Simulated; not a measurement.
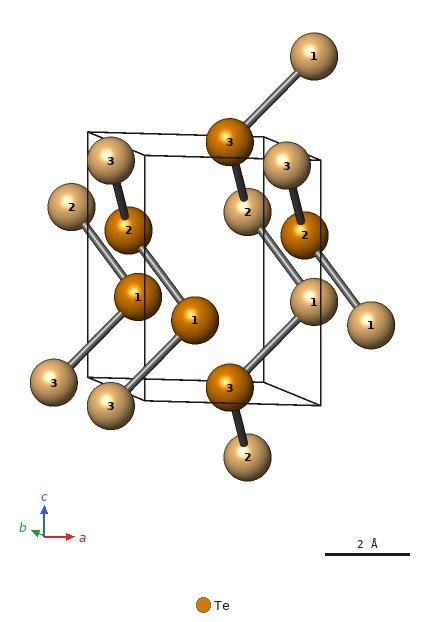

**Figure 1.** The structure (ball-and-stick view of the cell of the calculation, seen slightly off an axis; neighbours outside the cell are drawn fainter; atoms are numbered from 1 in the order of the input).

**Single-point calculation, with input and output: Te**

The run: single-point calculation of Te (P3₁21, 3 atoms in the cell). Method and program: DFT, PBE, dispersion d3bj, plane waves, PAW, no spin polarisation.

The structure derives from an entry of the Crystallography Open Database. Figures and captions count atoms from 1; the log counts them from 0 in places.

**What the program printed**
```
scf.n_extra_bands = 7 over 24 filled bands (N_el = 48.0): the run solves 31 bands
Engine: dft, x86_64-unknown-linux-gnu
Pseudopotentials: kind: paw
Pseudopotential: Te, paw, valence charge 16, recommended cutoff 420 eV (normal), Te.paw
Functional definition: PBE
  parameter kappa = 0.804
  parameter beta = 0.06672455060314922
  exchange = pbe_x(kappa = kappa, mu = beta*pi^2/3)
  correlation = pbe_c(beta = beta)
Crystal: 3 atoms, lattice volume = 96.351 Å³
Basis set: ecut = 420 eV, 1897 PW (Γ), exchange–correlation on 60×60×80 points (8 copies of the dense FFT grid, shifted against one another)
Bands: 31, of which v1, the nominal top of the filled ones, is band 24 counted from 1 (23 counted from 0)
Symmetry: 6 space group operations
Space group: P3121 (ITA 152), of the structure as read, at distance tolerance 4.6e-5 Å
k-points: 24 of 144 (time reversal used)
Non-local potential: Te, projectors of the file, l = 0: 2, l = 1: 2, l = 2: 2, l = 3: 2
PAW form: soft (Blöchl's): semilocal exchange-correlation on the pseudo side does not see the compensation charge
PAW one-centre angular grid: Te, 590 points (default); XC on 64 Gauss nodes
Initial density: superposition of atomic densities (neutral atoms: chi_scale 0, normalization atom), corrected by the library's trained network
Initial wavefunctions: pseudopotential atomic-orbital guess
Functional: x = pbe(κ = 0.804, μ = 0.2195149727645171), c = pbe(β = 0.06672455060314922)
SCF iter   1: F=—  HF=-20941.192996 eV  |F-HF|=—  |Δ(HF+E_count)|=         —  Δρ=1.43e-3  dr2=1.42e-3  ethr=1.77e-3  ⟨swp⟩=8.2  Hψ=3569  notcnv=0
preconditioner: auto → Kerker (q_TF=auto, 2.429 Å⁻¹)  [metal: Δε(μ)=0.048 eV  Ē_g=9.958 eV  σ=0.150 eV  W_gap=0.08  n_scr=22 (ndim 8)  ℏωp=16.0 eV  f_vac=0.016  D(μ)=0.55/eV (n_scr^D=0)]
SCF iter   2: F=—  HF=-20941.191368 eV  |F-HF|=—  |Δ(HF+E_count)|=   1.63e-3  Δρ=8.02e-4  dr2=3.75e-4  ethr=2.95e-6  ⟨swp⟩=2.5  Hψ=1529  notcnv=0
SCF iter   3: F=—  HF=-20941.191618 eV  |F-HF|=—  |Δ(HF+E_count)|=   2.50e-4  Δρ=3.75e-4  dr2=1.01e-4  ethr=7.81e-7  ⟨swp⟩=2.9  Hψ=1393  notcnv=0
SCF iter   4: F=—  HF=-20941.191694 eV  |F-HF|=—  |Δ(HF+E_count)|=   7.52e-5  Δρ=7.87e-5  dr2=7.27e-6  ethr=2.11e-7  ⟨swp⟩=2.0  Hψ=961  notcnv=0
SCF iter   5: F=—  HF=-20941.191691 eV  |F-HF|=—  |Δ(HF+E_count)|=   2.68e-6  Δρ=1.98e-5  dr2=5.51e-7  ethr=1.51e-8  ⟨swp⟩=3.0  Hψ=1509  notcnv=0
SCF iter   6: F=-20941.191691 eV  HF=-20941.191691 eV  |F-HF|=2.65e-8  |Δ(HF+E_count)|=   4.17e-7  Δρ=6.20e-6  dr2=4.55e-8  ethr=2.08e-10  ⟨swp⟩=12.0  Hψ=5399  notcnv=0
SCF 1 converged in 6 iterations: F = -20941.191691 eV  dr2 = 4.55e-8
  greatest PAW one-centre occupation: 0.998 electrons in one spin orbital (limit 2), on the Te atom at site 1 (counted from 0), in its partial waves of l = 2
```

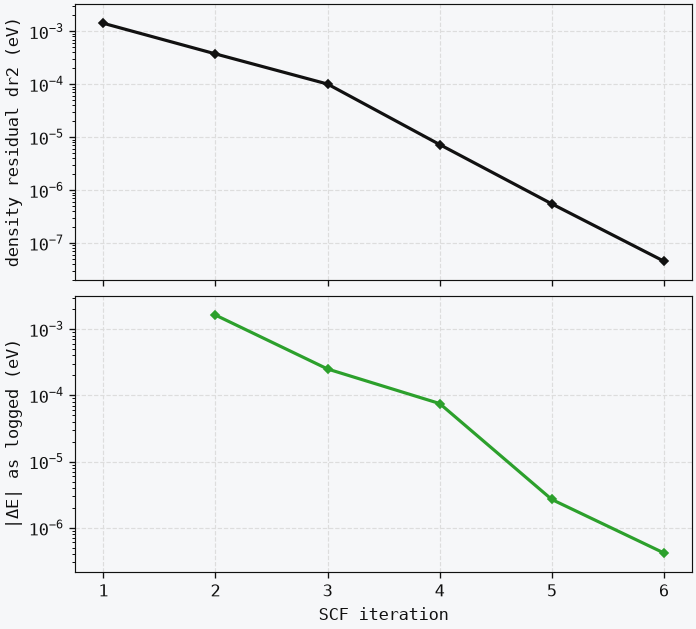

**Figure 2.** Convergence of the self-consistent field: density residual dr2 and size of the energy change against the SCF iteration. The residual falls at every step.

```
NSCF: frozen V_eff on 129 k-points
NSCF: frozen V_eff on 62 k-points
SCF converged after 6 iterations
Free energy (F): -20941.191691 eV
Harris-Foulkes:  -20941.191691 eV  (|F-HF|=2.65e-8)
Internal energy: -20941.140114 eV  (E = F + TS)
E sigma→0 (E₀):  -20941.165903 eV
Entropy (-TS):   -0.051577 eV (-17.192 meV/atom)
Fermi energy:    9.689083 eV
--- Per-component energies (eV) ---
  E_band       = -762.093291
  E_kinetic    = 541.085876
  E_local      = -3625.091625  (includes V_loc(G=0)·N_el)
  E_nonlocal   = -931.375559
  E_hartree    = 2351.670721
  E_xc         = -372.846224
  E_vxc        = -312.241985  (∫ρ·V_xc dr)
  E_paw        = -13985.732143  (= ΣΔE_a)
  E_vpaw       = -1137.808294  (= ΣTr[D̂ρ^β])
  E_aug_tail   = -0.000640  (compensation charges beyond the density's cutoff)
  E_ewald      = -4917.480998
  E_disp       = -1.369522  (pairwise vdW)
  E_smearing   = -0.051577  (= −TS)
  E_closure    = -0.000000  (closes the sum)
  Σ components = -20941.191691   (vs F -20941.191691, Δ=0.00e0)
--- Forces (eV/Å), atoms counted from 1 ---
  atom   1  Te     0.00000700    -0.00000000    -0.00000000
  atom   2  Te    -0.00000350     0.00000606     0.00000000
  atom   3  Te    -0.00000350    -0.00000606     0.00000000
  max |Σ_I F_I| component: 4.63e-18 eV/Å
--- Stress (GPa, compression-positive) ---
       -0.002946      -0.000000       0.000000
       -0.000000      -0.002946       0.000000
        0.000000       0.000000       0.001939
  P = ⅓ Tr σ = -0.0013 GPa (-0.013 kbar)
--- Band table (eV; the first three rows and the last of 24) ---
  k-point 0: bands = ["-27.8418", "-27.8418", "-27.8022", "-27.8022", "-27.8015", "-27.7398", "-27.6897", "-27.6897", "-27.6889", "-27.6615", "-27.6550", "-27.6550", "-27.6316", "-27.6216", "-27.6216", "-4.2224", "-0.8532", "-0.8532", "6.7285", "7.0688", "7.0688", "7.8729", "7.8729", "8.4783", "10.6560", "10.6560", "11.3306", "14.5695", "14.5695", "15.8483", "15.8483"]
  k-point 1: bands = ["-27.8539", "-27.8242", "-27.8081", "-27.8033", "-27.7920", "-27.7509", "-27.6914", "-27.6896", "-27.6867", "-27.6605", "-27.6559", "-27.6557", "-27.6272", "-27.6267", "-27.6176", "-3.9954", "-2.2472", "0.6175", "6.2071", "6.8129", "7.1531", "8.1082", "8.3836", "8.5917", "10.2172", "10.2739", "10.7636", "13.7323", "15.0678", "15.3084", "15.9338"]
  k-point 2: bands = ["-27.8580", "-27.8102", "-27.8098", "-27.8098", "-27.7738", "-27.7738", "-27.6910", "-27.6910", "-27.6851", "-27.6581", "-27.6581", "-27.6563", "-27.6297", "-27.6194", "-27.6194", "-3.3247", "-3.3247", "1.4087", "5.5801", "6.9909", "6.9909", "8.3878", "8.8088", "8.8088", "9.8848", "9.9702", "9.9702", "13.3890", "14.7721", "14.7721", "16.7280"]
  k-point 23: bands = ["-27.8563", "-27.8078", "-27.8078", "-27.8049", "-27.7706", "-27.7706", "-27.6931", "-27.6931", "-27.6810", "-27.6634", "-27.6548", "-27.6548", "-27.6384", "-27.6384", "-27.6043", "-2.0839", "-2.0839", "-0.8916", "4.2272", "4.2567", "4.2567", "8.8038", "9.6594", "9.6594", "9.7051", "10.5628", "10.5628", "15.7528", "16.0500", "16.0500", "16.9408"]
--- Löwdin populations: 3 sites ---
  site symbol       q [e]
     0     Te     15.9525
     1     Te     15.9525
     2     Te     15.9525
  spilling = 0.002972 (of n_electrons = 48.000000)
--- Bader charges: 3 sites ---
  site symbol  charge [e]  shift [e]
     0     Te      0.0000     0.0000
     1     Te      0.0000     0.0000
     2     Te      0.0000     0.0000
  estimated error of the sums over rays = 2.2e-4 e
```

**File bader_charges.tsv**
```
# site	symbol	x_ang	y_ang	z_ang	partial_charge_e	electrons	volume_ang3	relative_density_drop	shared_charge_e	partial_wave_shift_e
# quadrature_error_electrons = 2.2e-4
0	Te	1.2349	0.0000	1.9866	0.00000	52.00000	32.12	-	0.00000	0.00000
1	Te	-0.6175	1.0695	3.9732	-0.00001	52.00001	32.12	-	-0.00001	0.00000
2	Te	1.5428	2.6723	0.0000	0.00002	51.99998	32.12	-	0.00002	0.00000
```

The run was set up as follows.

**Input**
```yaml
crystal:
  lattice:
    - [4.3205993795, 0.0, 0.0]
    - [-2.1602996897, 3.7417488222, 0.0]
    - [0.0, 0.0, 5.9598574398]
  atoms:
    - { symbol: Te, position: [0.2858176325, 0.0, 0.3333333333] }
    - { symbol: Te, position: [0.0, 0.2858176325, 0.6666666667] }
    - { symbol: Te, position: [0.7141823675, 0.7141823675, 0.0] }
basis:
  ecutwfc: 420
kpoints:
  mp_grid: { grid: [6, 6, 4] }
  band_path:
    path:
      - [[0.0, 0.0, 0.0], [0.5, 0.0, 0.0], [0.33333333, 0.33333333, 0.0], [0.0, 0.0, 0.0], [0.0, 0.0, 0.5], [0.5, 0.0, 0.5], [0.33333333, 0.33333333, 0.5], [0.0, 0.0, 0.5]]
      - [[0.5, 0.0, 0.5], [0.5, 0.0, 0.0]]
      - [[0.33333333, 0.33333333, 0.5], [0.33333333, 0.33333333, 0.0]]
    npoints: 14
hamiltonian:
  xc: pbe
  dispersion: d3bj
scf:
  occupations: { method: fermi_dirac, width: 0.15 }
  n_extra_bands: 7
output:
  forces: true
  stress: true
  eigenvalues: true
  populations: true
  dos: { projected: true, de: 0.02, nscf_kmesh: { grid: [9, 9, 6] } }
  bader: true
  write_density: true
  write_potential: true
  elf: true
  volumetric_format: npy
```

Launched with:
```bash
dft run input.yaml --threads 1 --pin off --max-ram 2560MiB --backend cpu --events-out ev --progress --plain --runs-dir out
```

**Key numbers**

- outcome: converged
- space group (tolerance 0.01 Å): P3₁21 (152)
- electrons treated: 48
- free energy: −20941.1917 eV
- Fermi energy: 9.689 eV
- gap on the k-point mesh: 0.05 eV
- gap on the band path: 0.05 eV
- pressure: 0.00 GPa
- largest force (length of the vector): under 0.001 eV/Å
- hardware: 1 thread of Intel Xeon (Granite Rapids), 128 GiB of memory available, shared host
- wall time: 29 s
- peak memory: 0.59 GiB

**Remarks**

These settings are looser than, or depart from, a standard set-up, so the numbers are not reference values for this system. Results are sensitive to the k-point mesh.
